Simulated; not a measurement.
```xyz
18
Lattice="4.0654 0.0000 0.0000 -2.0327 3.5207 0.0000 0.0000 0.0000 20.3729" Properties=species:S:1:pos:R:3 pbc="T T T"
La    0.0000    0.0000    4.9152
La    2.0327    1.1736   11.7063
La    0.0000    2.3472   18.4971
La    2.0327    1.1736    1.8757
La    0.0000    2.3472    8.6666
La    0.0000    0.0000   15.4577
O     0.0000    0.0000    2.5128
O     2.0327    1.1736    9.3037
O     0.0000    2.3472   16.0948
O     2.0327    1.1736    4.2781
O     0.0000    2.3472   11.0692
O     0.0000    0.0000   17.8601
F     0.0000    2.3472    0.7729
F     0.0000    0.0000    7.5640
F     2.0327    1.1736   14.3549
F     0.0000    2.3472    6.0179
F     0.0000    0.0000   12.8088
F     2.0327    1.1736   19.5999
```

Space group R-3m; started from the LaOF prototype; computed pressure about −2 GPa in this cell.

Theory: DFT HSE06, scalar-relativistic, plane waves, PAW.

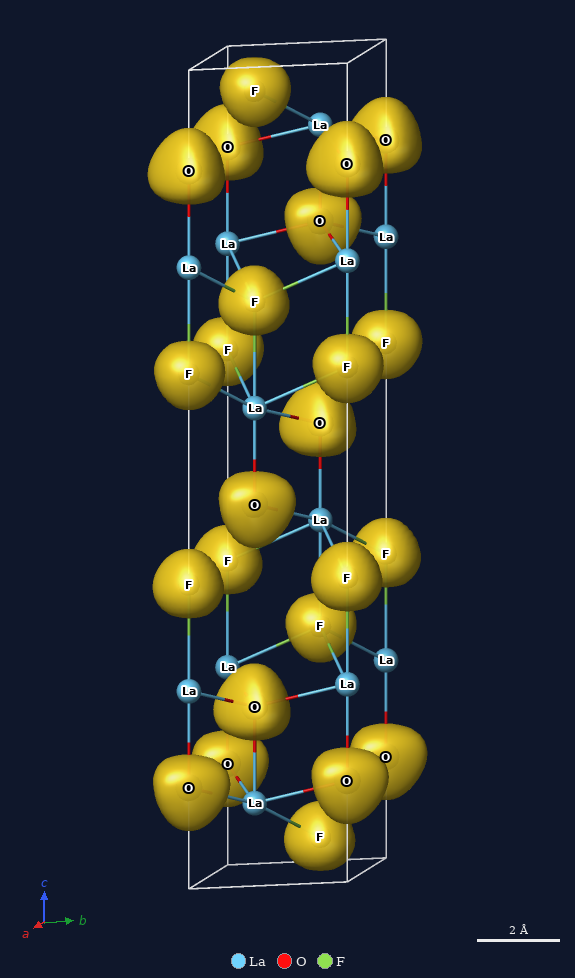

LaOF. Isosurface of the ELF at 0.65 (yellow), seen slightly off an axis. Core shells and regions of very low density are left out. Sticks mark near contacts.

Core electrons are frozen (PAW), and the valence fields are smoothed inside the atomic spheres.

Q: What do the ELF domains correspond to?

A: At this value the surface marks out six regions wrapped around F (the valence shell of each) and six regions wrapped around O (the valence shell of each), counted in one cell of 18 atoms. Regions shared between cells count once. Along the contacts the grid gives the following. La–O (2.40 Å): the ELF is about 0.25 at the midpoint; an ionic contact with no shared pair. La–F (2.59 Å): the ELF is about 0.15 at the midpoint: a largely ionic contact.

Q: Does the calculation give a band gap?

A: It is gapped, with a Kohn–Sham gap of 5.8 eV at the computed k-points, an upper bound to the gap of this method.

The HSE06 single point behind this (6 atoms in its input) took 99 s (wall time) on 4 threads of Arm Neoverse V2, with a peak memory of 4.4 GiB. Command: `dft run input.yaml --threads 4 --pin off --max-ram 8192MiB --backend cpu --events-out ev --progress --plain --runs-dir out`. The host was shared with other jobs. The program was a development build.
